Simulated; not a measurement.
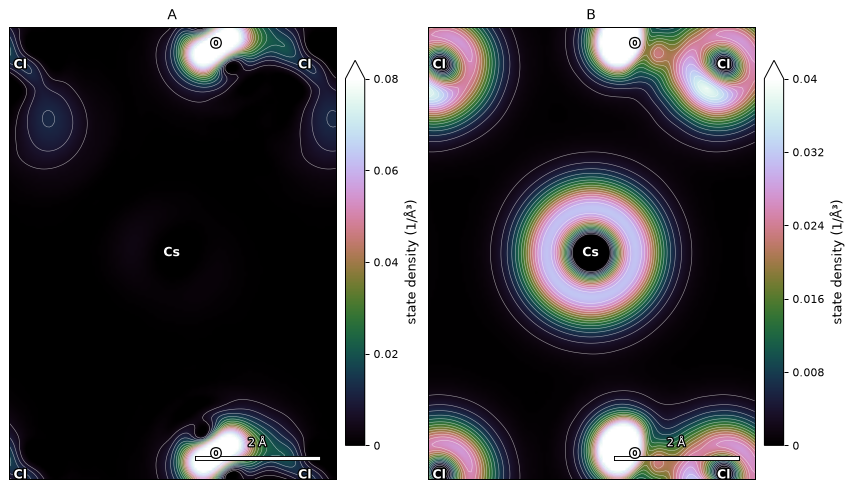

CsClO$_{3}$: densities of the states in two energy windows, on the (100) plane of the conventional cell.

Space group Pmn2_1; not relaxed (largest force 0.8 eV/Å); the calculation finds a residual pressure of about −3 GPa at this fixed cell. The cell comes from a database of computed structures, not from a measurement.

Computed with an electronic-structure code, DFT r2SCAN, scalar-relativistic, plane waves, PAW.

Core electrons are frozen (PAW), so the fields are smoothed inside the atomic spheres.

The windows, about the valence-band maximum, are −7.3 to −5.7 eV and −2.73 to −2.32 eV. Which panel shows which?

Panel A: −2.73 to −2.32 eV, a separate group of bands, mainly O 2p (over 95 %).
Panel B: −7.3 to −5.7 eV, a separate group of bands, mainly Cs 5p (50 %), O 2p (25 %) and Cl 3p (15 %).
The characters are Löwdin shares on a minimal set of atomic orbitals.

Timing: of two timed runs behind this (inputs of 10 atoms), the shorter took 61 s of wall time and the longer 2.3 min, on 2 threads of Arm Neoverse N1. The hosts were shared, so the times are rough. The program was a development build.
